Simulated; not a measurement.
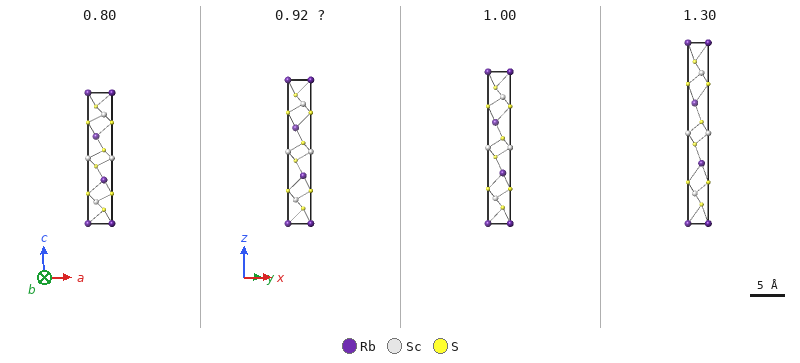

A crystal of RbScS2 (R-3m): the ratio of the cell's length along z to its lengths across, counted as 1 for the reference, is changed at fixed volume (a c/a path), with the atoms kept at their fractional coordinates. x, y and z are the Cartesian axes of the input. Style: ball-and-stick. Shown: the conventional cell (3 times the calculation's cell), along the b axis. Lengths and directions refer to the drawn axes.

Computed with DFT PBEsol, scalar-relativistic, plane waves, PAW. Set-up: plane-wave cutoff 420 eV; k-point mesh 9 × 9 × 9; occupations gaussian; smearing width 0.05 eV; no spin polarisation. Energies (free energies at the smearing named) are counted from the cell as listed in its source, which wasn't relaxed.

| axial ratio over its reference value | energy change (meV/atom) |
| --- | --- |
| 0.80 | 135.0 |
| 0.85 | 75.8 |
| 0.92 | ? |
| 0.96 | 4.7 |
| 1.00 | 0.0 |
| 1.05 | 9.9 |
| 1.10 | 36.9 |
| 1.20 | 138.6 |
| 1.30 | 298.3 |

### Estimate the missing energy from the other rows, and compare with the calculation.

A straight line between the two neighbours gives 30.6 meV/atom. A cubic through the four nearest rows (0.80, 0.85, 0.96, 1.00) gives, with Lagrange weights, (−0.1400)(135.0) + (0.4655)(75.8) + (0.9545)(4.7) + (−0.2800)(0.0) = 20.9 meV/atom. The calculation gives 20.7 meV/atom, so the cubic is 0.2 meV/atom too high and the straight line 9.9 meV/atom too high, as the curve bends upwards here.

The whole profile:

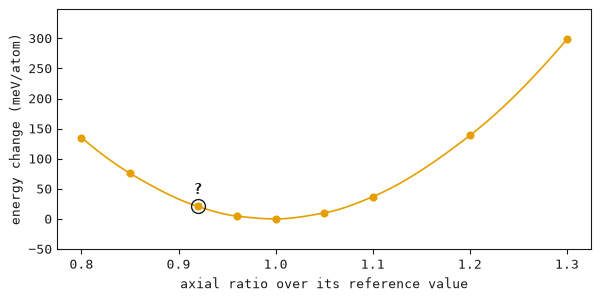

Run times: 9 of the runs behind this (PBEsol single point; inputs of 4 atoms) took 12 to 13 s of wall time each (median 12 s), on one thread (processor not recorded). The program was a development build.
